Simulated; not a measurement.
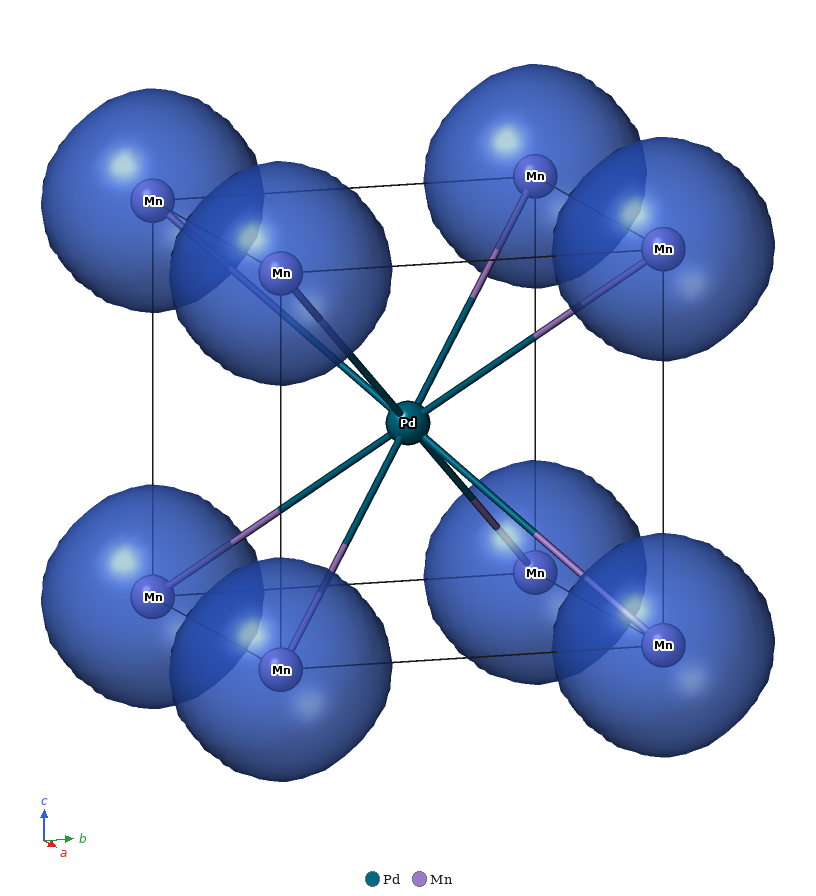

The picture shows: MnPd. Isosurface of the spin density at +0.3 e/Å³ (blue), seen slightly off an axis. Sticks mark near contacts.

Space group Pm-3m; a cell that goes back to a database of computed crystals (as listed there, or changed since), not necessarily the ambient phase; spin-polarised.

Method: Kohn-Sham DFT of a periodic cell, PBE, built-in PAW.

In a PAW calculation such maps are meaningful between the atoms, not at the nuclei.

Which atoms carry the moments, and with what signs?

The largest spin moments sit on Mn: +3.9 μB in one cell of 2 atoms, with smaller moments on other sites: Pd (up to +0.31 μB): parallel main moments, as the calculation's own cell holds one site of this kind. The cell of the calculation (2 atoms) carries 4.3 μB of net spin moment.

Run time: the PBE single point behind this (2 atoms in its input) took 3.5 s of wall time on 2 threads of Arm Neoverse V1, with a peak memory of 0.33 GiB. The host was shared with other jobs. The program was a development build.
